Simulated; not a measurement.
```
Ca F
1.0
     3.74957    3.74957    0.00000
    -3.74957    3.74957    0.00000
     0.00000    0.00000    3.02289
Ca F
2 4
Direct
  0.00000 0.00000 0.50000
  0.50000 0.50000 0.50000
  0.26155 0.25000 0.01432
  0.76155 0.75000 0.01432
  0.26155 0.75000 0.01432
  0.76155 0.25000 0.01432
```

Space group Cm; a structure from a database of computed crystals, not necessarily the ambient phase; changed on purpose from its base cell (all F atoms moved +0.075 Å, as atom 2 along Cartesian [1 1 1]); computed pressure about −4 GPa in this cell.

Computed with DFT PBEsol, scalar-relativistic, plane waves, PAW.

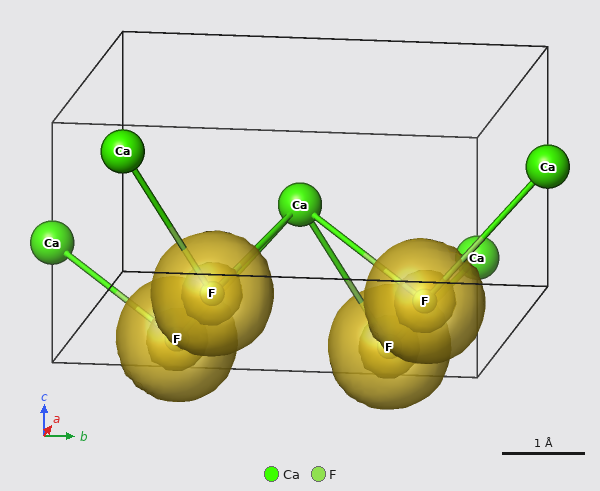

CaF₂. Isosurface of the electron localisation function at 0.75 (yellow), seen at an oblique angle. Only the valence region is drawn (cores and ρ < 0.01 e/Å³ removed). Sticks mark near contacts.

Q: Where are the electrons localised?

A: At this value the surface marks out four regions wrapped around F (the valence shell of each), counted in one cell of 6 atoms. Any copies at cell faces, edges or corners count once. Along the contacts the grid gives the following. Ca–F (2.35 Å): the ELF is about 0.05 at the midpoint: an ionic contact with no shared pair. Ca–F (2.40 Å): the ELF is about 0.05 at the midpoint: a largely ionic contact.

Q: Metal or insulator at this level of theory?

A: It is gapped, with a Kohn–Sham gap of 5.1 eV on the k-point mesh (the band edges may lie off the mesh, which would make the gap smaller).

The PBEsol single point behind this (3 atoms in its input) took 10 s of wall time on one thread (processor not recorded). Command: `dft run input.yaml --threads 1 --pin off --max-ram 1228MiB --backend cpu --events-out ev --progress --plain --runs-dir out`. The program was a development build.
